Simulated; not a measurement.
**TiO2: 6 runs along one coordinate**

System: TiO2 (R-3m, 3 atoms in the cell).
Method: DFT PBE+U+D3(BJ), scalar-relativistic, plane waves, PAW, PAW set soft_1, Ueff = 4 eV on Ti d, no spin polarisation.

The 6 runs differ only in the geometry, by a strain of the cell at fixed fractional positions. Against run 3, the strain is εzz = η. The structure derives from a Materials Project entry.

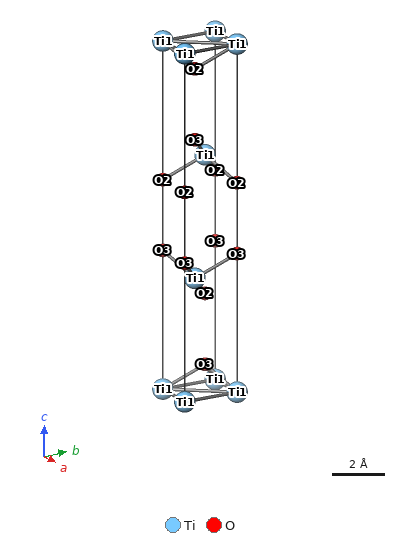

Figure 1. The structure of run 3 (ball-and-stick view of the cell 3 times as large as that of the calculation, set on its symmetry axes, seen slightly off an axis; atoms are numbered from 1 in the order of the input).

## Input of run 3
```yaml
crystal:
  lattice:
    - [1.46895, 0.8480986779, 4.5427333333]
    - [-1.46895, 0.8480986779, 4.5427333333]
    - [0.0, -1.6961973559, 4.5427333333]
  atoms:
    - { symbol: Ti, position: [0.0, 0.0, 0.0] }
    - { symbol: O, position: [0.6017580785, 0.6017580785, 0.6017580785] }
    - { symbol: O, position: [0.3982419215, 0.3982419215, 0.3982419215] }
basis:
  ecutwfc: 520.0
kpoints:
  mp_grid: { grid: [9, 9, 9] }
hamiltonian:
  xc: pbe
  pseudopotentials: { kind: paw, paw: { folder: soft_1 } }
  dispersion: d3bj
  hubbard: { sites: [{ species: Ti, l: d, u_eff: 4.0 }] }
scf:
  occupations: { method: gaussian, width: 0.05 }
output:
  forces: true
  stress: true
  eigenvalues: true
```

Command:
```bash
dft run input.yaml --threads 1 --pin off --max-ram 2048MiB --backend cpu --events-out ev --progress --plain --runs-dir out
```

Lattice vectors (Å) and fractional positions of run 3:
```
   1.468950    0.848099    4.542733
  -1.468950    0.848099    4.542733
   0.000000   -1.696197    4.542733
Ti  0.000000  0.000000  0.000000
O   0.601758  0.601758  0.601758
O   0.398242  0.398242  0.398242
```

Run 2 differs from it as follows:
```diff
-    - [1.46895, 0.8480986779, 4.5427333333]
-    - [-1.46895, 0.8480986779, 4.5427333333]
-    - [0.0, -1.6961973559, 4.5427333333]
+    - [1.46895, 0.8480986779, 4.1903]
+    - [-1.46895, 0.8480986779, 4.1903]
+    - [0.0, -1.6961973559, 4.1903]
```

## Results, with one run withheld

```tsv
run	strain parameter η (%)	free energy per atom, from the lowest run given (meV)	pressure (GPa)	gap on the mesh (eV)
1	−15.5171	516.78	64.44	2.82
2	−7.7582	?	?	?
3	0.0000	67.85	23.64	3.13
4	7.7589	0.00	10.98	3.15
5	15.5178	8.09	1.53	3.10
6	31.0349	206.94	−10.79	2.54
```

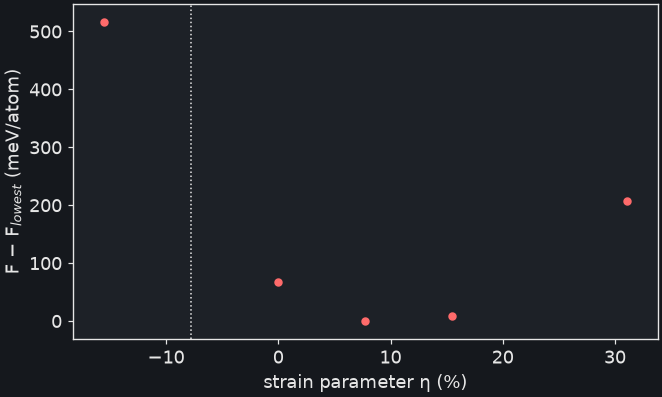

Figure 2. Free energy per atom of the runs given; the dotted line marks run 2.

Estimate the energy of run 2 from the others.

A cubic polynomial in the coordinate, fitted to the 5 runs given, misses them by at most 1.54 meV per atom. With x = η − 7.7589, it reads F = −1.5354 − 3.5004 x + 0.67058 x² − 0.0058241 x³ (meV per atom). At run 2 it gives 236.00 meV per atom, and the run itself gives 229.83. The fit has its minimum at η = 10.4642 %. The gap on the mesh lies between 2.54 eV (run 6) and 3.15 eV (run 4); run 2 has 3.01 eV. These are gaps of this functional on this mesh, which can miss the band edges; they aren't the measured gap.

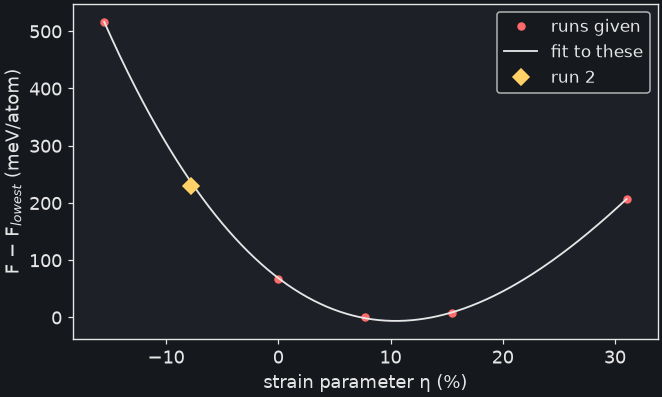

Figure 3. The fit and the withheld run.

## Output, shortened to warnings, some set-up lines, iterations and results (run 2)
```
Basis set: ecut = 520 eV, 855 PW (Γ), FFT grids on a1−a3, a2−a3, a3, exchange–correlation on 48×48×72 points (8 copies of the dense FFT grid, shifted against one another)
Symmetry: 12 space group operations
k-points: 85 of 729
Initial density: superposition of atomic densities (chi_scale 0.1, normalization cell, long waves of neutral atoms under a Hubbard term (reshape's long-wave potential 0.01 eV rms, cloud 2.26 Å wide))
[...]
SCF iter   1: F=—  HF=-3635.664154 eV  |F-HF|=—  |Δ(HF+E_count)|=         —  Δρ=1.08e-1  dr2=3.93e0  ethr=3.10e-3  ⟨swp⟩=5.5  Hψ=6179  notcnv=0
SCF iter   2: F=—  HF=-3635.171949 eV  |F-HF|=—  |Δ(HF+E_count)|=   4.92e-1  Δρ=1.03e-1  dr2=2.71e0  ethr=3.10e-3  ⟨swp⟩=3.3  Hψ=3532  notcnv=0
SCF iter   3: F=—  HF=-3634.812571 eV  |F-HF|=—  |Δ(HF+E_count)|=   3.59e-1  Δρ=3.53e-2  dr2=4.16e-1  ethr=3.10e-3  ⟨swp⟩=3.7  Hψ=3264  notcnv=0
SCF iter   4: F=—  HF=-3634.782348 eV  |F-HF|=—  |Δ(HF+E_count)|=   3.02e-2  Δρ=1.38e-2  dr2=5.29e-2  ethr=1.73e-3  ⟨swp⟩=2.0  Hψ=2361  notcnv=0
SCF iter   5: F=—  HF=-3634.797255 eV  |F-HF|=—  |Δ(HF+E_count)|=   1.49e-2  Δρ=2.37e-3  dr2=1.14e-3  ethr=2.20e-4  ⟨swp⟩=2.1  Hψ=2195  notcnv=0
SCF iter   6: F=—  HF=-3634.797645 eV  |F-HF|=—  |Δ(HF+E_count)|=   3.89e-4  Δρ=2.94e-4  dr2=1.18e-5  ethr=4.74e-6  ⟨swp⟩=2.4  Hψ=1984  notcnv=0
SCF iter   7: F=—  HF=-3634.797660 eV  |F-HF|=—  |Δ(HF+E_count)|=   1.52e-5  Δρ=1.33e-4  dr2=5.90e-6  ethr=4.94e-8  ⟨swp⟩=2.0  Hψ=2373  notcnv=0
SCF iter   8: F=—  HF=-3634.797659 eV  |F-HF|=—  |Δ(HF+E_count)|=   9.67e-7  Δρ=4.04e-5  dr2=5.44e-7  ethr=2.46e-8  ⟨swp⟩=2.0  Hψ=1521  notcnv=0
SCF iter   9: F=-3634.797659 eV  HF=-3634.797659 eV  |F-HF|=8.81e-10  |Δ(HF+E_count)|=   9.64e-8  Δρ=1.92e-6  dr2=1.38e-9  ethr=4.17e-10  ⟨swp⟩=5.9  Hψ=6090  notcnv=0
SCF 1 converged in 9 iterations: F = -3634.797659 eV  dr2 = 1.38e-9
SCF converged after 9 iterations
Free energy (F): -3634.797659 eV
Harris-Foulkes:  -3634.797659 eV  (|F-HF|=8.81e-10)
Internal energy: -3634.797659 eV  (E = F + TS)
E sigma→0 (E₀):  -3634.797659 eV
Fermi energy:    10.662521 eV
--- Per-component energies (eV) ---
  E_band       = -202.538165
  E_kinetic    = 627.178943
  E_local      = -1965.314684  (includes V_loc(G=0)·N_el)
  E_nonlocal   = 163.282404
  E_hartree    = 781.277463
  E_xc         = -263.005857
  E_vxc        = -333.089239  (∫ρ·V_xc dr)
  E_hubbard    = 3.291933  (on-site DFT+U / exact-exchange correction)
  E_vhub       = 2.211957  (the Hubbard potential's part of the band-sum identity)
  E_paw        = -1367.159041  (= ΣΔE_a)
  E_vpaw       = -259.363766  (= ΣTr[D̂ρ^β])
  E_aug_tail   = 0.000406  (compensation charges beyond the density's cutoff)
  E_ewald      = -1613.619898
  E_disp       = -0.729329  (pairwise vdW)
  E_smearing   = -0.000000  (= −TS)
  E_closure    = -0.000000  (closes the sum)
  Σ components = -3634.797659   (vs F -3634.797659, Δ=0.00e0)
--- Forces (eV/Å), atoms counted from 1 ---
  atom   1  Ti    -0.00000000    -0.00000000     0.00000000
  atom   2  O      0.00000000     0.00000000    -3.48535596
  atom   3  O      0.00000000    -0.00000000     3.48535596
  max |Σ_I F_I| component: 4.44e-16 eV/Å
--- Stress (GPa, compression-positive) ---
       41.266602       0.000000       0.000000
        0.000000      41.266602       0.000000
        0.000000       0.000000      39.733910
  P = ⅓ Tr σ = 40.7557 GPa (407.557 kbar)
Occupation matrices written to [file]
```

Time and hardware: 6 timed runs behind this (PBE+U+D3(BJ) single point; inputs of 3 atoms) took 9.7 to 13 s of wall time each (median 11 s), on one thread of Arm Neoverse N1. The hosts were shared, and the program was a development build.
